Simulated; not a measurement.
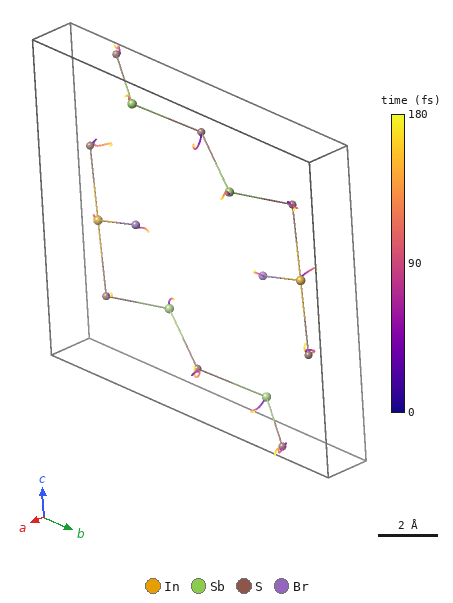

Molecular dynamics of a 16-atom cell of InSb$_{2}$S$_{4}$Br (set up in C2/m), 180 fs long. Lines trace each atom's path, coloured by time; spheres stand at the starting positions. Seen slightly off an axis in the simulation cell.

Theory: DFT, PAW plane waves, PBEsol. Set-up: plane-wave cutoff 420 eV; k-point mesh 4 × 2 × 2; Fermi-Dirac smearing 0.1 eV; constant energy (NVE); velocities drawn for 2000 K; time step 3 fs.

### What do the traces tell about the motion?

In the second half of the run the atoms are, in the root-mean-square, this far from where they began (common drift taken out): In 0.66 Å, Br 0.62 Å, Sb 0.61 Å, S 0.44 Å. The run lasts only 180 fs, too short to tell vibration from diffusion. The total energy stays between 0 and 0.38 meV per atom of its start. A straight-line fit has a slope that amounts to +0.017 meV per atom over 180 fs (under 0.1 % of the mean kinetic energy), and the ripple about it is 0.2 % of the kinetic energy's fluctuation. With a drift under 2 % and a ripple under 7 %, the integration is accurate.

The run took 12 min on 2 threads of Arm Neoverse V2, with other jobs on the host, peak memory 1.2 GiB.
